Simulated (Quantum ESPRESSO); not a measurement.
## Single-point calculation, with input and output: Ni (part 2 of 2)

Ni (Im-3m, 1 atom in the cell); Kohn-Sham DFT of a periodic cell, PBEsol, DFT+U, GBRV 1.5 PBEsol, spin-polarised (Quantum ESPRESSO 7.5); cutoff 612.26 eV, 13×13×13 k-mesh, fermi-dirac of 0.05 eV, collinear spins. The structure derives from a Materials Project entry.

Geometry of the input (Å; fractional positions):
```
-1.3837  1.3837  1.3837
1.3837  -1.3837  1.3837
1.3837  1.3837  -1.3837
Ni 0.0000  0.0000  0.0000
```

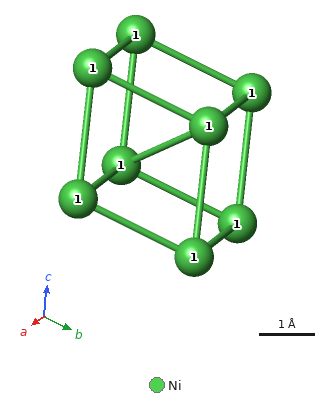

The input geometry (ball-and-stick view of the cell of the calculation, seen slightly off an axis; atoms are numbered from 1 in the order of the input). An atom can appear more than once, as a periodic image.

## The program's output, continued
```
     Starting wfcs are   13 randomized atomic wfcs +    5 random wfcs

     Self-consistent Calculation

     iteration #  1     ecut=    45.00 Ry     beta= 0.30
     Davidson diagonalization with overlap
     ethr =  1.00E-02,  avg # of iterations =  5.3

     =================== HUBBARD OCCUPATIONS ===================
     ------------------------ ATOM    1 ------------------------
     Tr[ns(  1)] (up, down, total) =   3.02395  2.09463  5.11858
     Atomic magnetic moment for atom   1 =   0.92931
     SPIN  1
     eigenvalues:
       0.520  0.520  0.520  0.732  0.732
     eigenvectors (columns):
      -0.000 -0.000 -0.000  0.086 -0.996
      -0.221 -0.974 -0.049 -0.000  0.000
      -0.613  0.099  0.784 -0.000  0.000
       0.000  0.000  0.000 -0.996 -0.086
       0.759 -0.203  0.619  0.000 -0.000
     occupation matrix ns (before diag.):
       0.732 -0.000 -0.000  0.000  0.000
      -0.000  0.520 -0.000  0.000  0.000
      -0.000 -0.000  0.520  0.000  0.000
       0.000  0.000  0.000  0.732 -0.000
       0.000  0.000  0.000 -0.000  0.520
     SPIN  2
     eigenvalues:
       0.418  0.418  0.420  0.420  0.420
     eigenvectors (columns):
       0.040  0.999 -0.000 -0.000  0.000
       0.000  0.000  0.217 -0.469 -0.856
       0.000  0.000  0.648 -0.587  0.486
      -0.999  0.040  0.000  0.000 -0.000
      -0.000 -0.000 -0.730 -0.660  0.176
     occupation matrix ns (before diag.):
       0.418 -0.000 -0.000  0.000  0.000
      -0.000  0.420 -0.000  0.000  0.000
      -0.000 -0.000  0.420  0.000  0.000
       0.000  0.000  0.000  0.418 -0.000
       0.000  0.000  0.000 -0.000  0.420

     Number of occupied Hubbard levels =    5.1186

     total energy              =    -337.45208528 Ry
     estimated scf accuracy    <      28.69598109 Ry

     total magnetization       =     0.95 Bohr mag/cell
     absolute magnetization    =     0.98 Bohr mag/cell

     iteration #  2     ecut=    45.00 Ry     beta= 0.30
     Davidson diagonalization with overlap
     ethr =  1.00E-02,  avg # of iterations =  2.4

     total energy              =    -342.74192057 Ry
     estimated scf accuracy    <       0.71845648 Ry

     total magnetization       =     0.64 Bohr mag/cell
     absolute magnetization    =     0.73 Bohr mag/cell

     iteration #  3     ecut=    45.00 Ry     beta= 0.30
     Davidson diagonalization with overlap
     ethr =  3.99E-03,  avg # of iterations =  1.1

     total energy              =    -342.91960285 Ry
     estimated scf accuracy    <       0.11751303 Ry

     total magnetization       =     0.76 Bohr mag/cell
     absolute magnetization    =     0.86 Bohr mag/cell

     iteration #  4     ecut=    45.00 Ry     beta= 0.30
     Davidson diagonalization with overlap
     ethr =  6.53E-04,  avg # of iterations =  1.2

     total energy              =    -342.91593840 Ry
     estimated scf accuracy    <       0.19486524 Ry

     total magnetization       =     0.56 Bohr mag/cell
     absolute magnetization    =     0.67 Bohr mag/cell

     iteration #  5     ecut=    45.00 Ry     beta= 0.30
     Davidson diagonalization with overlap
     ethr =  6.53E-04,  avg # of iterations =  1.3

     total energy              =    -342.94124153 Ry
     estimated scf accuracy    <       0.00230051 Ry

     total magnetization       =     0.64 Bohr mag/cell
     absolute magnetization    =     0.75 Bohr mag/cell

     iteration #  6     ecut=    45.00 Ry     beta= 0.30
     Davidson diagonalization with overlap
     ethr =  1.28E-05,  avg # of iterations =  2.1

     total energy              =    -342.94163289 Ry
     estimated scf accuracy    <       0.00054385 Ry

     total magnetization       =     0.63 Bohr mag/cell
     absolute magnetization    =     0.74 Bohr mag/cell

     iteration #  7     ecut=    45.00 Ry     beta= 0.30
     Davidson diagonalization with overlap
     ethr =  3.02E-06,  avg # of iterations =  2.3

     total energy              =    -342.94142425 Ry
     estimated scf accuracy    <       0.00328500 Ry

     total magnetization       =     0.62 Bohr mag/cell
     absolute magnetization    =     0.72 Bohr mag/cell

     iteration #  8     ecut=    45.00 Ry     beta= 0.30
     Davidson diagonalization with overlap
     ethr =  3.02E-06,  avg # of iterations =  2.0

     total energy              =    -342.94205906 Ry
     estimated scf accuracy    <       0.00001481 Ry

     total magnetization       =     0.62 Bohr mag/cell
     absolute magnetization    =     0.72 Bohr mag/cell

     iteration #  9     ecut=    45.00 Ry     beta= 0.30
     Davidson diagonalization with overlap
     ethr =  8.23E-08,  avg # of iterations =  1.0

     total energy              =    -342.94205980 Ry
     estimated scf accuracy    <       0.00000348 Ry

     total magnetization       =     0.62 Bohr mag/cell
     absolute magnetization    =     0.72 Bohr mag/cell

     iteration # 10     ecut=    45.00 Ry     beta= 0.30
     Davidson diagonalization with overlap
     ethr =  1.93E-08,  avg # of iterations =  1.1

     total energy              =    -342.94206064 Ry
     estimated scf accuracy    <       0.00000003 Ry

     total magnetization       =     0.62 Bohr mag/cell
     absolute magnetization    =     0.72 Bohr mag/cell

     iteration # 11     ecut=    45.00 Ry     beta= 0.30
     Davidson diagonalization with overlap
     ethr =  1.73E-10,  avg # of iterations =  1.9

     total energy              =    -342.94206070 Ry
     estimated scf accuracy    <       0.00000002 Ry

     total magnetization       =     0.62 Bohr mag/cell
     absolute magnetization    =     0.72 Bohr mag/cell

     iteration # 12     ecut=    45.00 Ry     beta= 0.30
     Davidson diagonalization with overlap
     ethr =  1.04E-10,  avg # of iterations =  1.1

     total energy              =    -342.94206072 Ry
     estimated scf accuracy    <          2.0E-09 Ry

     total magnetization       =     0.62 Bohr mag/cell
     absolute magnetization    =     0.72 Bohr mag/cell

     iteration # 13     ecut=    45.00 Ry     beta= 0.30
     Davidson diagonalization with overlap
     ethr =  1.10E-11,  avg # of iterations =  1.4

     total energy              =    -342.94206073 Ry
     estimated scf accuracy    <          2.9E-10 Ry

     total magnetization       =     0.62 Bohr mag/cell
     absolute magnetization    =     0.72 Bohr mag/cell

     iteration # 14     ecut=    45.00 Ry     beta= 0.30
     Davidson diagonalization with overlap
     ethr =  1.63E-12,  avg # of iterations =  1.5

     Magnetic moment per site  (integrated on atomic sphere of radius R)
     atom   1 (R=0.412)  charge= 16.5721  magn=  0.6673

     End of self-consistent calculation

     =================== HUBBARD OCCUPATIONS ===================
     ------------------------ ATOM    1 ------------------------
     Tr[ns(  1)] (up, down, total) =   4.78032  4.14175  8.92206
     Atomic magnetic moment for atom   1 =   0.63857
     SPIN  1
     eigenvalues:
       0.954  0.954  0.954  0.959  0.959
     eigenvectors (columns):
      -0.000 -0.000  0.000 -0.075 -0.997
      -0.215  0.223  0.951  0.000  0.000
      -0.645  0.698 -0.309  0.000  0.000
       0.000  0.000 -0.000  0.997 -0.075
       0.733  0.680  0.006 -0.000 -0.000
     occupation matrix ns (before diag.):
       0.959 -0.000 -0.000  0.000  0.000
      -0.000  0.954 -0.000  0.000  0.000
      -0.000 -0.000  0.954  0.000  0.000
       0.000  0.000  0.000  0.959 -0.000
       0.000  0.000  0.000 -0.000  0.954
     SPIN  2
     eigenvalues:
       0.764  0.764  0.764  0.925  0.925
     eigenvectors (columns):
      -0.000 -0.000  0.000 -0.037 -0.999
      -0.208  0.211  0.955  0.000  0.000
      -0.639  0.710 -0.296  0.000  0.000
       0.000  0.000 -0.000  0.999 -0.037
       0.740  0.672  0.013 -0.000 -0.000
     occupation matrix ns (before diag.):
       0.925 -0.000 -0.000  0.000  0.000
      -0.000  0.764 -0.000  0.000  0.000
      -0.000 -0.000  0.764  0.000  0.000
       0.000  0.000  0.000  0.925 -0.000
       0.000  0.000  0.000 -0.000  0.764

     Number of occupied Hubbard levels =    8.9221

     Number of k-points >= 100: set verbosity='high' to print the bands.

     the Fermi energy is    17.5871 ev

!    total energy              =    -342.94206075 Ry
     estimated scf accuracy    <          1.4E-10 Ry
     smearing contrib. (-TS)   =      -0.00062226 Ry
     internal energy E=F+TS    =    -342.94143848 Ry

     The total energy is F=E-TS. E is the sum of the following terms:
     one-electron contribution =    -189.16809572 Ry
     hartree contribution      =     106.86146886 Ry
     xc contribution           =     -35.30052500 Ry
     ewald contribution        =    -225.46506897 Ry
     Hubbard energy            =       0.13078234 Ry

     total magnetization       =     0.62 Bohr mag/cell
     absolute magnetization    =     0.72 Bohr mag/cell

     convergence has been achieved in  14 iterations

     Forces acting on atoms (cartesian axes, Ry/au):

     atom    1 type  1   force =     0.00000000    0.00000000    0.00000000

     Total force =     0.000000     Total SCF correction =     0.000000

     Computing stress (Cartesian axis) and pressure

          total   stress  (Ry/bohr**3)                   (kbar)     P=      -51.12
  -0.00034750   0.00000000   0.00000000          -51.12        0.00        0.00
   0.00000000  -0.00034750   0.00000000            0.00      -51.12        0.00
   0.00000000   0.00000000  -0.00034750            0.00        0.00      -51.12

=------------------------------------------------------------------------------=
   JOB DONE.
=------------------------------------------------------------------------------=
```

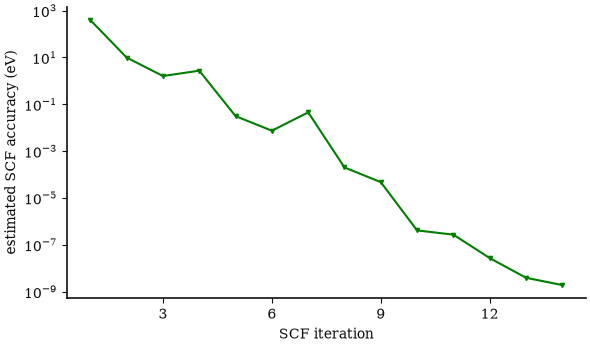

Convergence of the self-consistent field: estimated SCF accuracy against the iteration. The field takes 14 iterations in all.

## Summary

```json
{"quantity": "outcome", "value": "converged"}
{"quantity": "space group (tolerance 0.01 Å)", "value": "Im-3m (229)"}
{"quantity": "electrons treated", "value": "18"}
{"quantity": "free energy", "value": "−4665.9644 eV"}
{"quantity": "Fermi energy", "value": "17.587 eV"}
{"quantity": "gap on the k-point mesh", "value": "none (metallic)"}
{"quantity": "net moment of the cell", "value": "0.62 μB"}
{"quantity": "integrated absolute moment", "value": "0.72 μB"}
{"quantity": "pressure", "value": "−5.11 GPa"}
{"quantity": "largest force (length of the vector)", "value": "under 0.001 eV/Å"}
{"quantity": "wall time", "value": "8.1 s (CPU time 16 s)"}
{"quantity": "peak memory", "value": "0.14 GiB"}
```

## Remarks

The cell is under a tension of 5.1 GPa at this level, so it is not at its equilibrium volume.

Hardware used: 2 MPI ranks of Arm Neoverse V2. The host was shared with other jobs.
